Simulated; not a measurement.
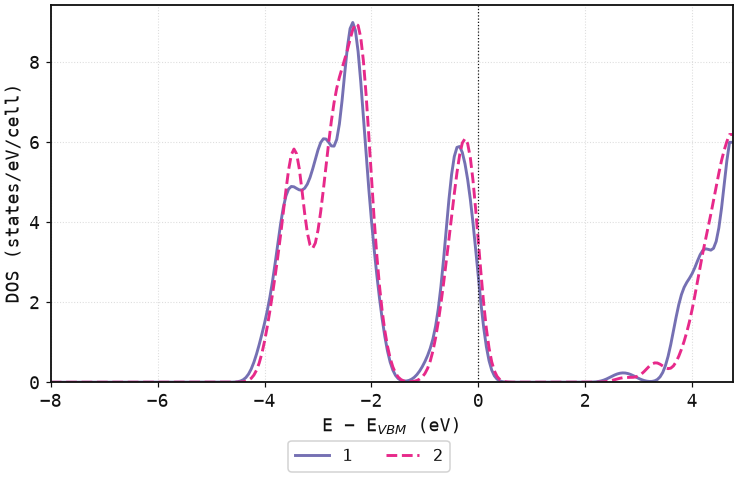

Densities of states of two runs on SrHI, space group P4/nmm, 6 atoms in the cell, each from its own valence-band top, built from the levels of each run's k mesh with Gaussians 0.4 eV wide, which blur the band edges.

Base run: DFT with r2SCAN, PAW plane waves, no spin polarisation, 4×4×2 k mesh, 500 eV cutoff, Fermi-Dirac smearing of 0.1 eV.

The second run changes kpoints.mp_grid.grid from [4, 4, 2] to [6, 6, 3].

Which curve is the changed run?

Curve 2. The base run has a gap of 2.60 eV on its mesh; the changed run has a gap of 2.71 eV on its mesh. The finer mesh has more levels, so its curve is smoother. The free energy falls by 0.4 meV an atom.

On the base run: The atoms aren't at rest in this cell (largest force 1.9 eV/Å), so the relaxed material can differ. Spin-orbit coupling is left out, which matters for I.

Time and hardware: of two timed runs behind this (inputs of 6 atoms), the shorter took 8.1 s of wall time and the longer 12 s, on one thread of Arm Neoverse V2. The hosts were shared, and the program was a development build.
